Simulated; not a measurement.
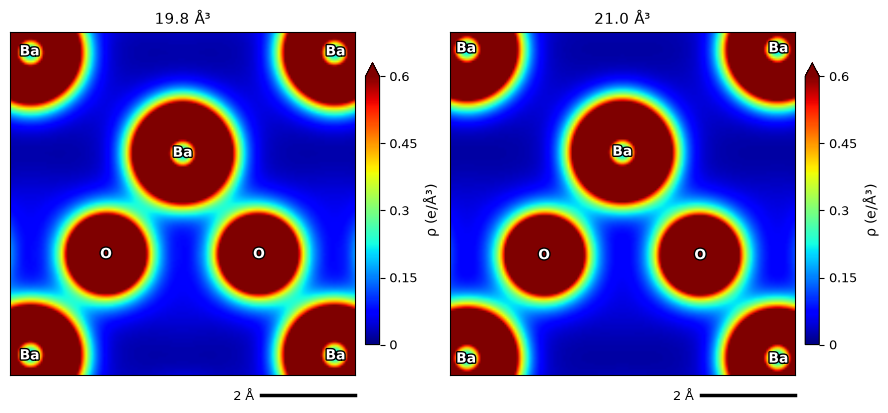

BaO. The valence electron density of cells scaled evenly to different volumes (given per atom above each panel), on the (110) plane of each (indices in the axes of the cell below), at one length scale and on one colour scale.

A structure from a database of computed crystals, not necessarily the ambient phase.

Level of theory: Kohn-Sham DFT of a periodic cell, PBEsol, built-in PAW.

The density is the valence pseudo-density of a PAW calculation; it isn't the true density close to the nuclei.

The largest cell:

```cif
data_structure
_symmetry_space_group_name_H-M 'P 1'
_symmetry_Int_Tables_number 1
_cell_length_a 3.8186
_cell_length_b 3.8186
_cell_length_c 6.6542
_cell_angle_alpha 90.000
_cell_angle_beta 90.000
_cell_angle_gamma 120.000
_cell_volume 84.03
loop_
_atom_site_label
_atom_site_type_symbol
_atom_site_fract_x
_atom_site_fract_y
_atom_site_fract_z
_atom_site_occupancy
Ba1 Ba 0.66667 0.33333 0.75000 1
Ba2 Ba 0.33333 0.66667 0.25000 1
O1 O 0.00000 0.00000 0.00000 1
O2 O 0.00000 0.00000 0.50000 1
```

| volume (Å³/atom) | Ba–O contact in the plane (Å) | ρ at its midpoint (e/Å³) | pressure (GPa) | gap on the mesh (eV) | 
| --- | --- | --- | --- | --- |
| 19.75 | 2.705 | 0.260 | 0.5 | 2.44 | 
| 20.17 | 2.725 | ? | ? | ? | 
| 21.01 | 2.762 | 0.232 | −3.8 | 2.43 | 

What values belong in the row with question marks?

Answer. Over the known rows ln ρ falls by 2.00 per Å of Ba–O distance (the line through the two), which gives 0.250 e/Å³ at 2.725 Å; the calculation gives 0.250 e/Å³. For the pressure, a straight line in volume between the neighbouring rows gives −0.9 GPa; the calculation gives −1.1. For the gap on the mesh, a straight line in volume between the neighbouring rows gives 2.44 eV; the calculation gives 2.45.

Run times: 3 timed runs behind this (PBEsol single point; inputs of 4 atoms) took 2.6 s of wall time each, on one thread of Intel Xeon at 2.3 GHz. Launch command: `dft run input.yaml --threads 1 --pin off --max-ram 3584MiB --backend cpu --events-out ev --progress --plain --runs-dir out`. The hosts were shared, so the times are rough. The program was a development build.
